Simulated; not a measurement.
Cell and atoms:

```
CELL_PARAMETERS angstrom
5.61401 0.00000 0.00000
0.00000 5.61401 0.00000
0.00000 0.00000 5.61401
ATOMIC_POSITIONS crystal
Pr 0.00000 0.00000 0.00000
Bi 0.50000 0.00000 0.00000
Pr 0.00000 0.50000 0.50000
Bi 0.50000 0.50000 0.50000
Pr 0.50000 0.00000 0.50000
Bi 0.00000 0.00000 0.50000
Pr 0.50000 0.50000 0.00000
Bi 0.00000 0.50000 0.00000
```

Give a crystallographic description of this input.

Answer. Formula: PrBi. It belongs to space group Fm-3m (No. 225) and has a face-centred cubic lattice. In terms of structure types, this is rock salt (NaCl type). One cell contains 4 Pr, 4 Bi, 8 atoms in all. Pr is surrounded by six Bi in an octahedral arrangement at 2.81 Å. The Bi atoms are each bonded to six Pr in an octahedral arrangement at 2.81 Å. The bonds build a three-dimensional framework.

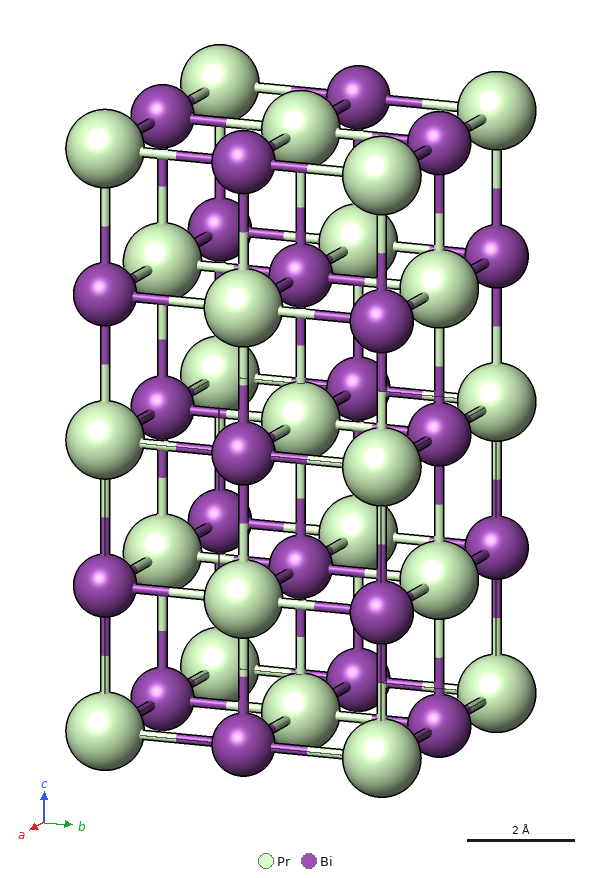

A ball-and-stick rendering, viewed slightly off an axis. Shown are 1×1×2 repeats of the conventional unit cell, one of them outlined in solid lines.

The model was built from a structure as deposited in the Crystallography Open Database. The cell was then strained or its atoms displaced on purpose. The program was used for an electronic-structure calculation on it.

At this level of theory the cell isn't at rest (compressed, at 50 GPa), so its distances can differ from those at equilibrium, the more so the softer the solid.

The run behind this (2 atoms in its input) took 2.1 s of wall time on one thread of Arm Neoverse V2, with a peak memory of 0.33 GiB. Command: `dft run input.yaml --threads 1 --pin off --max-ram 3072MiB --backend cpu --events-out ev --progress --plain --runs-dir out`. The host was shared, and the program was a development build.
